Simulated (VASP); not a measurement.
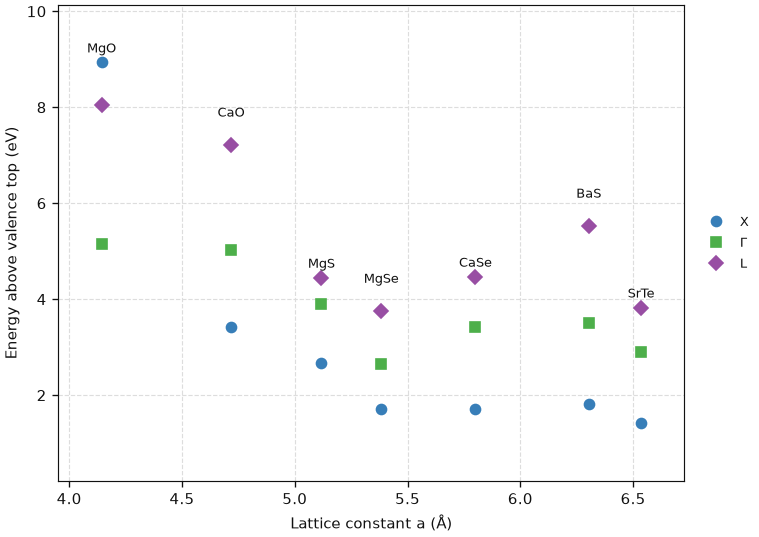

Lowest conduction level at each named k point, counted from the valence-band top at Γ, for seven rocksalt crystals against the lattice constant, each in the cell that this method relaxed. All by VASP with LDA, without spin-orbit coupling, no moments; potentials: VASP PAW LDA potentials, release 64 (Mg, O) (MgO); VASP PAW LDA potentials, release 64 (Ca_sv, O) (CaO); VASP PAW LDA potentials, release 64 (S, Mg) (MgS); VASP PAW LDA potentials, release 64 (Mg, Se) (MgSe); VASP PAW LDA potentials, release 64 (Ca_sv, Se) (CaSe); VASP PAW LDA potentials, release 64 (Ba_sv, S) (BaS); VASP PAW LDA potentials, release 64 (Te, Sr_sv) (SrTe).

Question: Does the value at Γ follow the lattice constant?

Answer: Loosely: it tends to fall by about 0.9 eV per Å (correlation −0.80). More than one element changes from compound to compound, so size isn't the only cause. The lowest value is 2.66 eV (MgSe) and the highest 5.15 eV (MgO).

Question: With the valence top at Γ, which of these have their lowest conduction level there too?

Answer: MgO (direct among these points); CaO has it at X, MgS has it at X, MgSe has it at X, CaSe has it at X, BaS has it at X and SrTe has it at X.

| compound | a (Å) | k mesh | X (eV) | Γ (eV) | L (eV) |
| --- | --- | --- | --- | --- | --- |
| MgO | 4.143 | 12×12×12 | 8.94 | 5.15 | 8.05 |
| CaO | 4.718 | 10×10×10 | 3.43 | 5.03 | 7.22 |
| MgS | 5.118 | 8×8×8 | 2.66 | 3.89 | 4.45 |
| MgSe | 5.384 | 8×8×8 | 1.71 | 2.66 | 3.75 |
| CaSe | 5.801 | 8×8×8 | 1.71 | 3.43 | 4.47 |
| BaS | 6.303 | 8×8×8 | 1.83 | 3.51 | 5.53 |
| SrTe | 6.535 | 8×8×8 | 1.42 | 2.90 | 3.83 |

LDA, GGA and most meta-GGA functionals understate gaps. Spin-orbit coupling is left out, which matters for Ba, Te and Se. MgSe and BaS: the cell was derived from a database entry in an earlier step, so it needn't be the measured one.

Run times: 7 timed runs behind this (LDA cell relaxation; inputs of 2 atoms) took 10 to 63 s of wall time each (median 26 s), on one MPI rank of various AMD EPYC and Intel Xeon processors. Launch command: `mpirun -np 1 vasp_std > vasp.out`. The hosts were shared with other jobs.
